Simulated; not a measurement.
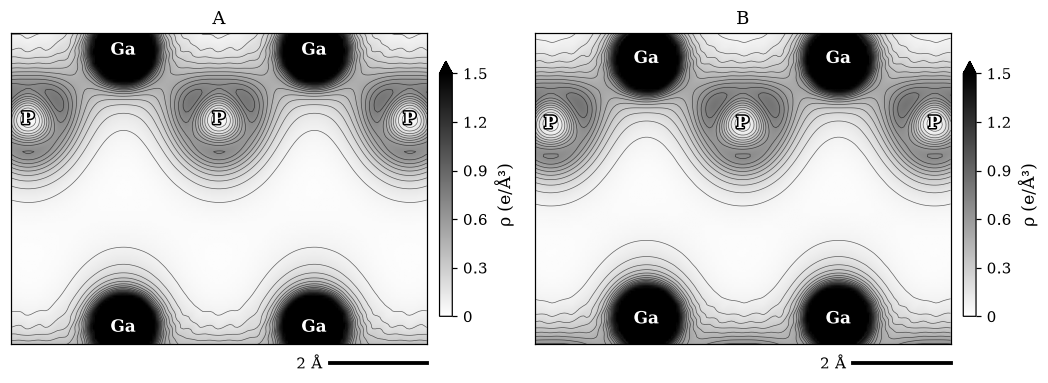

GaP. The valence charge density (pseudo) of two cells that differ in size and shape, on the (11̄0) plane of each (indices in the axes of the calculation cell), at one length scale and on one colour scale: A has 22.0 Å³ an atom and B 20.9.

All numbers below come from an electronic-structure code, DFT PBE, scalar-relativistic, plane waves, PAW.

In a PAW calculation such maps are meaningful between the atoms, not at the nuclei.

Q: What does the compression do to the bonding and the properties?

A: From the larger cell to the smaller, the shortest Ga–P contact goes from 2.43 to 2.39 Å, and the density at its midpoint from 0.5 to 0.53 e/Å³; the pressure goes from −3.5 to −0.1 GPa; the Kohn–Sham gap goes from 0.97 eV to 1.3 eV.

Run times: two timed runs behind this (PBE single point; inputs of 2 atoms) took 14 s of wall time each, on one thread of Arm Neoverse N1. The hosts were shared, and the program was a development build.
